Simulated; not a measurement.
The cell below is Ge (Imma, No. 74). The cell is taken from the input geometry of an electronic-structure calculation (not necessarily at equilibrium).

```
Ge
1.0
     4.99180    0.00000    0.00000
     0.00000    5.30173    0.00000
     0.00000    0.00000    2.87389
Ge
4
Direct
  0.00000 0.75000 0.93594
  0.00000 0.25000 0.06406
  0.50000 0.25000 0.43594
  0.50000 0.75000 0.56406
```

The atoms' radii are touching radii (half the shortest distance): Ge 1.34 Å.

Question: Find the largest hole by geometry, and further ones that a grid search gives (radius above 0.15 Å; smaller ones may be missed, and maxima closer than 0.25 Å are merged).

Answer:
```csv
hole,site,"x, y, z",radius (Å),nearest atoms,shape
V1,8f,"0.812, 0.000, 0.500",0.71,4 Ge (then 2 Ge),distorted tetrahedral
V2,8g,"0.250, 0.019, 0.750",0.63,4 Ge,planar four-coordinate
```

Nearest atoms are those whose sphere lies within 0.15 Å of the hole's sphere; in brackets, those within 0.5 Å. The largest sphere that fits anywhere has a diameter of 1.43 Å; the largest that can travel through the crystal, about 1.3 Å.

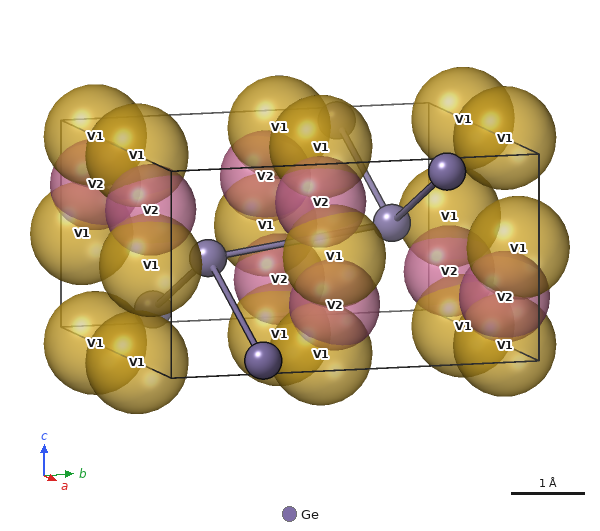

Translucent spheres (V1, V2) fill the 2 holes listed first by a grid search for holes with a radius above 0.15 Å (the largest is sure; smaller ones may be missed, and maxima closer than 0.25 Å are merged) at their true size; atoms are drawn smaller than their model radii. View slightly off an axis.
